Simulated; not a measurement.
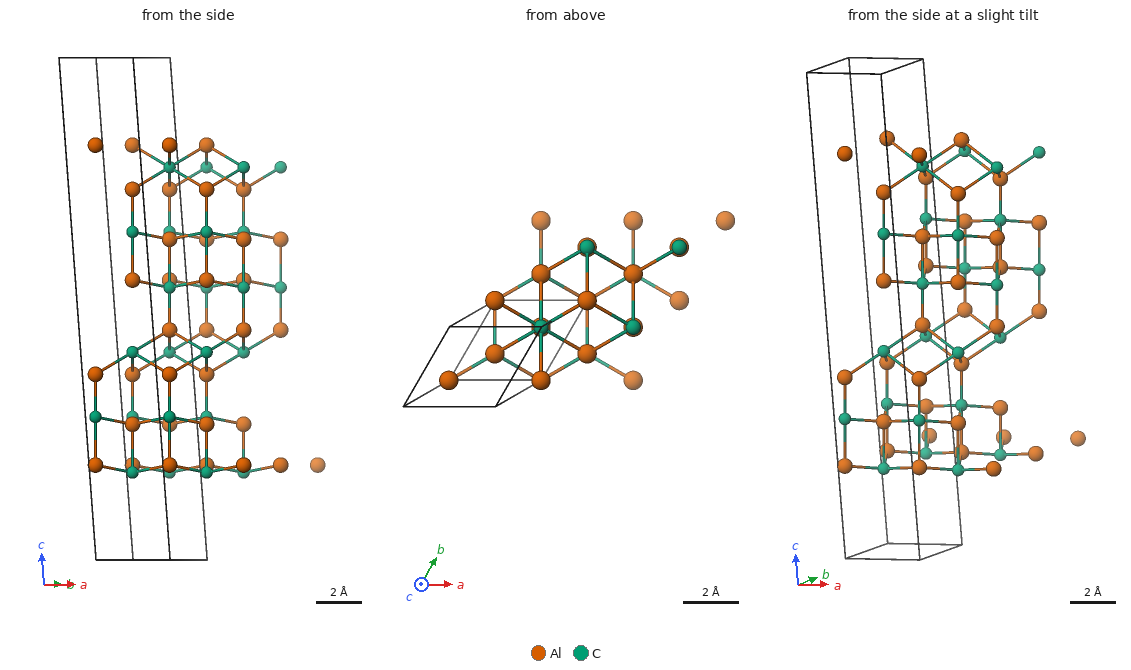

A ball-and-stick picture of a periodic slab, seen from the side, from above and from the side at a slight tilt. The surface normal points up in side views; the box is the simulation cell. 2×2 cells are drawn in the plane, with atoms at the edges repeated.

The cell holds 8 Al, 6 C.

What is the slab's thickness, atom centre to atom centre?

About 15 Å from the lowest to the highest atom, with about 8 Å of vacuum to the next image.

Give the sequence of planes from the top.

Ten planes: Al / C / Al / AlC / AlC / Al / C / Al / AlC / AlC.

The structure was taken from a structure as deposited in the Crystallography Open Database. The crystal was then opened or pressed together across a cut. It was the input of a calculation with the program.

At this level of theory the run's own cell isn't at rest (forces up to 1.6 eV/Å), so its distances can differ from those at equilibrium, the more so the softer the solid.

Run time: the PBE single point behind this (14 atoms in its input) took 23 s on 2 threads of Intel Xeon Platinum 8581C (Emerald Rapids), with a peak memory of 0.65 GiB. The host was shared with other jobs. The program was a development build.
